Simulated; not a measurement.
CaCd: several calculations on one system

Part 1: Relaxation

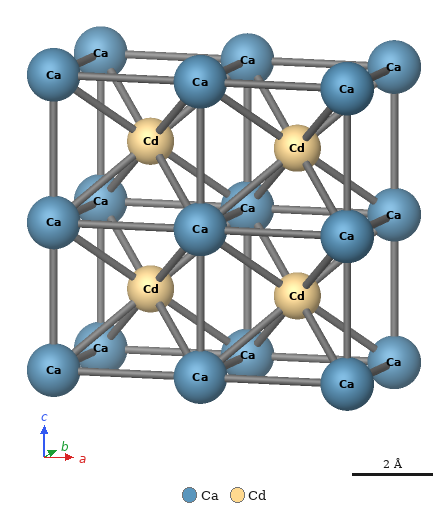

A crystal of CaCd (set up in P4/mmm), before the relaxation. The picture is a ball-and-stick view of the cell of the calculation, repeated 2 × 1 × 2 with one cell outlined, seen slightly off an axis.

Case: biaxial strain in the a-b plane of +2.0 %; c and atoms relaxed.

Method: DFT r2SCAN, scalar-relativistic, plane waves, PAW.

Input file:
```yaml
crystal:
  lattice:
    - [3.8926843053, 0.0, 0.0]
    - [0.0, 3.8926843053, 0.0]
    - [0.0, 0.0, 3.7705608761]
  atoms:
    - { symbol: Ca, position: [0.0, 0.0, 0.0] }
    - { symbol: Cd, position: [0.5, 0.5, 0.5] }
basis:
  ecutwfc: 500
kpoints:
  mp_grid: { grid: [12, 12, 12] }
hamiltonian:
  xc: r2scan
scf:
  occupations: { method: gaussian, width: 0.1 }
output:
  forces: true
  stress: true
  eigenvalues: true
relax:
  adjacent_minimum: "off"
  f_tol: 0.008
  max_steps: 40
  cell: { stress_tol: 0.05, fix: [a, b, gamma] }
```

What does the optimiser find from here?

Over 2 accepted moves (3 points after the start) the energy falls by 0.4 meV per cell of the calculation. All forces vanish by symmetry, so only the cell relaxes. Pressure: −0.84 GPa at the start and −0.62 GPa at the end. The SCF was repeated once at an unchanged geometry on a basis and grid sized afresh for the cell, which shifted the energy by 0.1 meV per cell of the calculation at most. No atom moves by more than 0.005 Å relative to the cell. Cell: a = b unchanged at 3.893 Å, c 3.771 → 3.744 Å (−0.7 %). Volume −0.7 %. Near-neighbour distances that change, for instance: Ca1–Ca1 3.771 → 3.744 Å, Ca1–Cd2 3.336 → 3.329 Å. The space group stays P4/mmm (No. 123). The run took roughly 90 core-seconds on a shared host.

Part 2: Relaxation

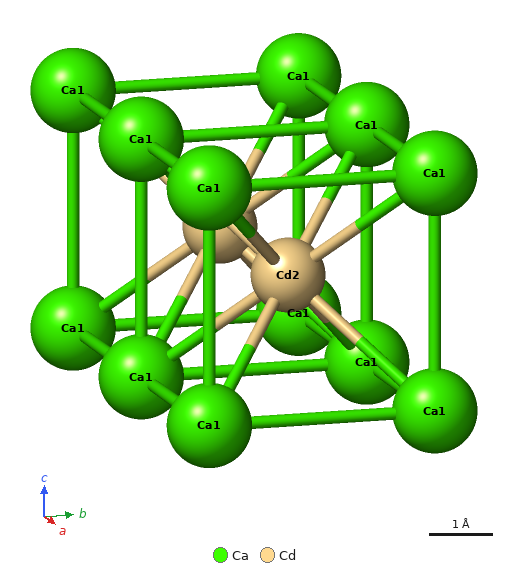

A crystal of CaCd (set up in P4/mmm), before the relaxation. Style: ball-and-stick. Shown: the cell of the calculation, repeated 2 × 1 × 1 with one cell outlined, slightly off an axis.

Case: biaxial strain in the a-b plane of -2.0 %; c and atoms relaxed.

All numbers below come from an electronic-structure code, DFT r2SCAN, scalar-relativistic, plane waves, PAW.

Input
```yaml
crystal:
  lattice:
    - [3.7400300188, 0.0, 0.0]
    - [0.0, 3.7400300188, 0.0]
    - [0.0, 0.0, 3.862153448]
  atoms:
    - { symbol: Ca, position: [0.0, 0.0, 0.0] }
    - { symbol: Cd, position: [0.5, 0.5, 0.5] }
basis:
  ecutwfc: 500
kpoints:
  mp_grid: { grid: [12, 12, 12] }
hamiltonian:
  xc: r2scan
scf:
  occupations: { method: gaussian, width: 0.1 }
output:
  forces: true
  stress: true
  eigenvalues: true
relax:
  adjacent_minimum: "off"
  f_tol: 0.008
  max_steps: 40
  cell: { stress_tol: 0.05, fix: [a, b, gamma] }
```

What does the optimiser find from here?

Answer. Over 2 accepted moves (3 points after the start) the energy falls by 1.8 meV per cell of the calculation. All forces vanish by symmetry, so only the cell relaxes. Pressure: 1.09 GPa at the start and 0.54 GPa at the end. The SCF was repeated once at an unchanged geometry on a basis and grid sized afresh for the cell, which shifted the energy by 0.3 meV per cell of the calculation at most. The atoms keep their places relative to the cell (all moves are under 0.005 Å). The drawn cell changes as follows: a = b unchanged at 3.740 Å, c 3.862 → 3.920 Å (+1.5 %); the volume changes by +1.5 %. Near-neighbour distances that change, for instance: Ca1–Ca1 3.862 → 3.920 Å, Ca1–Cd2 3.275 → 3.292 Å. The space group stays P4/mmm (No. 123). The run took about 90 core-seconds on a shared host.

The end point in the same view:

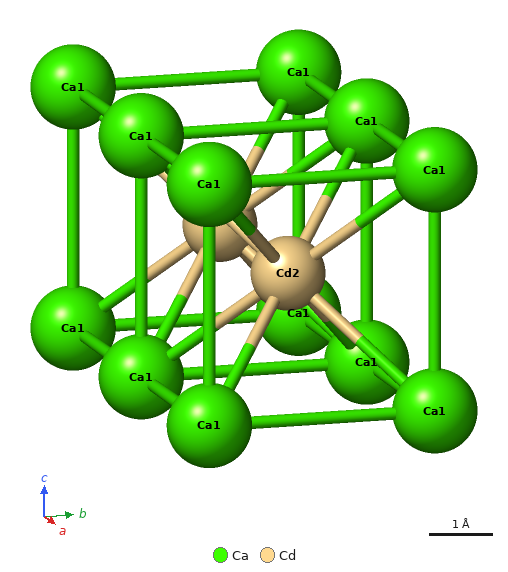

Part 3: Series

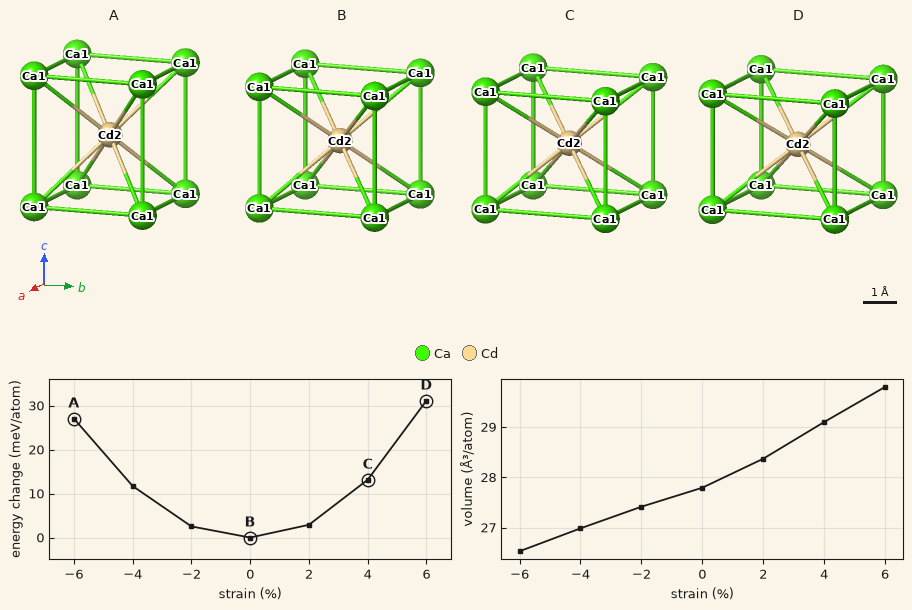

Members of a series of calculations on solid CaCd (set up in Pm-3m), marked on the first curve. Style: ball-and-stick. Shown: the cell of the calculation, slightly off an axis.

All numbers below come from DFT r2SCAN, scalar-relativistic, plane waves, PAW. Set-up: plane-wave cutoff 500 eV; k-point mesh 12 × 12 × 12; occupations gaussian; smearing width 0.1 eV; no spin polarisation.

Question: Describe the series.

Answer: Biaxial strain in the a–b plane, c and atoms relaxed. A (strain −6.0 %): energy change 27.1 meV/atom, volume 26.53 Å³ per atom. B (strain 0.0 %): energy change 0.0 meV/atom, volume 27.79 Å³ per atom. C (strain 4.0 %): energy change 13.1 meV/atom, volume 29.10 Å³ per atom. D (strain 6.0 %): energy change 31.1 meV/atom, volume 29.80 Å³ per atom. The rest compares A with D. The drawn cell changes as follows: a = b 3.587 → 4.045 Å (+12.8 %), c 4.123 → 3.642 Å (−11.7 %); the volume changes by +12.3 %. Some distances before and after: Ca–Ca 4.123 → 3.642 Å, Ca–Ca 3.587 → 4.045 Å, Ca–Cd 3.269 → 3.391 Å.
